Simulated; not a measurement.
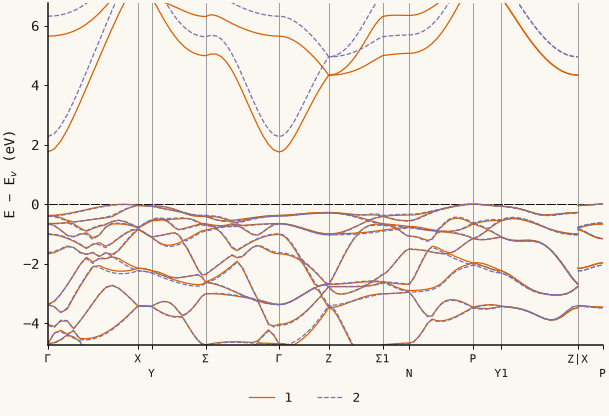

Band structures of SnO₂, space group I4_1/amd, 6 atoms in the primitive cell (a = 4.000 Å, c = 10.247 Å (tetragonal axes)), by two methods on the same cell. Each is counted from its own valence-band top.

Question: Which curve is which? The methods: r2SCAN, RPBE.

Answer: 1 is RPBE; 2 is r2SCAN. RPBE gives a gap of 1.75 eV along the path and r2SCAN gives a gap of 2.27 eV along the path.

Settings. RPBE: built-in PAW, no spin polarisation, no spin-orbit coupling, 9×9×9 k mesh, 420 eV cutoff, Fermi-Dirac smearing of 0.05 eV. r2SCAN: built-in PAW, no spin polarisation, no spin-orbit coupling, 9×9×9 k mesh, 500 eV cutoff, Fermi-Dirac smearing of 0.05 eV.

In reduced coordinates of the cell that was run, X is (−0.5, 0.5, 0), Y is (−0.5, 0.5, −0.076), Σ is (−0.288, 0.288, −0.288), Z is (0.5, 0.5, −0.5), Σ1 is (0.288, 0.712, −0.712), N is (0, 0.5, −0.5), P is (−0.25, 0.75, −0.25) and Y1 is (0.076, 0.924, −0.5). Bands are joined in order of energy. The cell is at −1 GPa in r2SCAN and 9 GPa in RPBE. The PAW data sets were made with another functional. LDA, GGA and most meta-GGA functionals understate gaps. The usual form of SnO2 is rutile.

Wall time of the runs with 6 atoms in the input: RPBE band structure, 4 s on 2 threads of AMD EPYC 9R45 (Zen 5); r2SCAN band structure, 38 s on one thread of Intel Xeon at 2.3 GHz. Each time covers all that its run computed. The hosts were shared with other jobs. The program was a development build.
